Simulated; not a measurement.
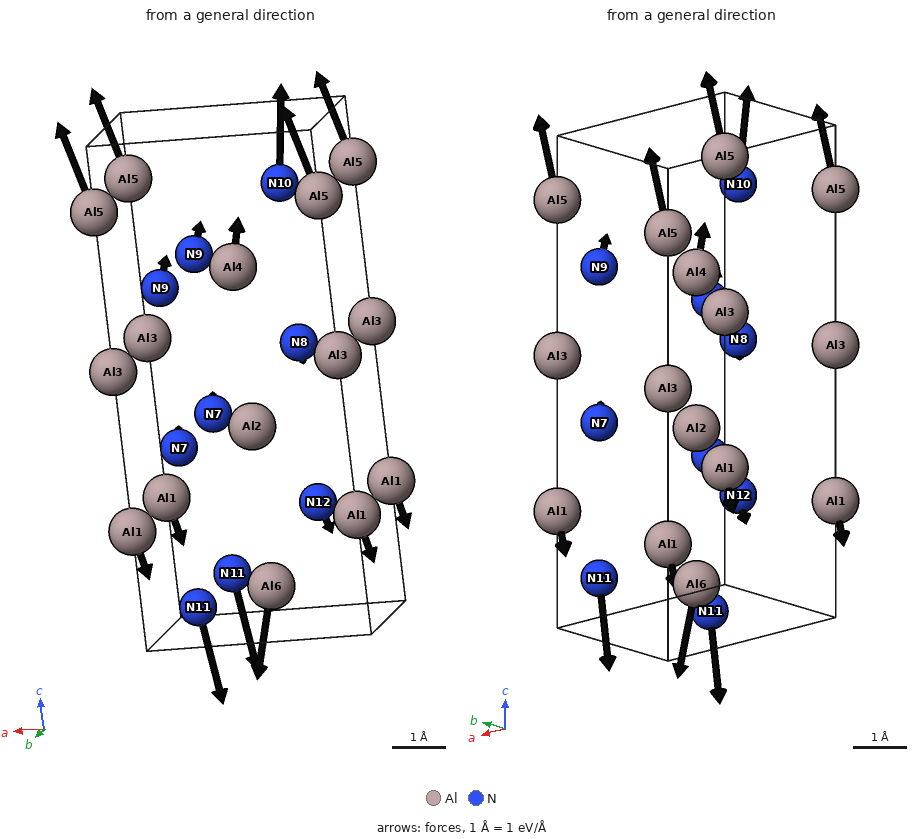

This spheres-only model is shown from two general directions. The box is the simulation cell; atoms on or close to its faces, edges and corners are drawn wherever they repeat. The arrows are the computed forces on the atoms.

System: AlN. Setup: unnamed code, DFT r2SCAN, scalar-relativistic, plane waves, PAW; a cutoff energy of 500 eV, a 5×7×3 k-point mesh, Gaussian smearing of 0.05 eV, no spin polarisation.

**Could this be the end point of a relaxation?**

No. The atoms still feel forces of up to about 1.6 eV/Å, far above a usual threshold of 0.01 to 0.03 eV/Å.

The model was built from a structure listed in the Materials Project. The crystal was then opened or pressed together across a cut. It was the input of a calculation with the program.

Cost: the r2SCAN single point behind this (12 atoms in its input) took 12 s (wall time) on 2 threads of Intel Xeon Platinum 8259CL (Skylake/Cascade Lake), with a peak memory of 0.6 GiB. The host was shared, and the program was a development build.
